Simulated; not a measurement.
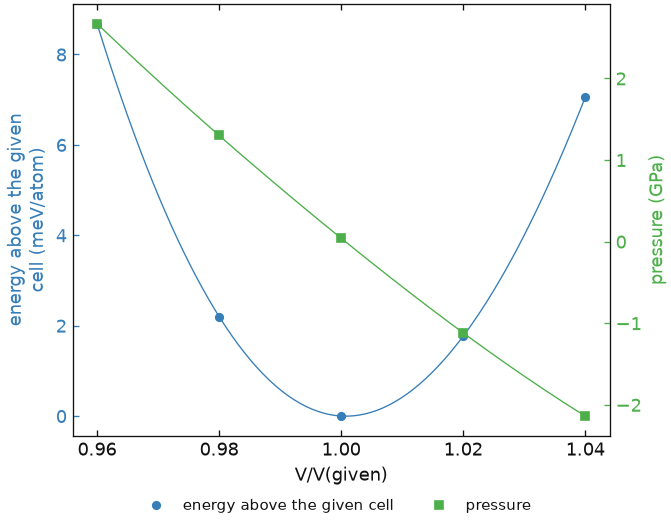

**Figure.** Energy above the given cell and pressure against V/V(given) for LaHg₂, space group P6/mmm (No. 191).

V(given) is 25.92 Å³/atom.

The energy above the given cell is 8.68 meV/atom at V/V(given) 0.96 and 7.06 meV/atom at 1.04; the lowest computed point is at V/V(given) 1.00 (0.00 meV/atom), and no other minimum shows among the points. The pressure falls from 2.67 GPa at V/V(given) 0.96 to −2.14 GPa at 1.04, and changes sign near 1.00. The bulk modulus is 60.3 GPa. The bulk modulus pressure slope is 3.8. The gap on the k mesh is 0 eV.

Computed with an electronic-structure code: plane-wave density functional theory, PAW datasets, Gaussian smearing 0.05 eV: equation of state, the given zero-pressure cell scaled in volume with shape and atoms relaxed (as far as symmetry leaves them free). Level: r2SCAN with D3(BJ)-ATM, no spin polarisation. The state reached is without moments.

exact exchange fraction 0; fraction rule fixed; exchange screening 0 1/Å; wave cutoff 500 eV; k mesh 6×6×8.

Cell as given: a = 5.033 Å, b = 5.033 Å, c = 3.545 Å, α = 90.00°, β = 90.00°, γ = 120.00°; 3 atoms.

Note: no spin-orbit coupling, which matters for these elements.

Cost: 5 of the runs behind this (inputs of 3 atoms) needed 11 to 13 s of wall time each (median 12 s), on 4 threads of Arm Neoverse V1. Launch command: `dft run input.yaml --threads 4 --pin off --max-ram 6144MiB --backend cpu --events-out ev --progress --plain --runs-dir out`. The hosts were shared, so the times are rough. The program was a development build.
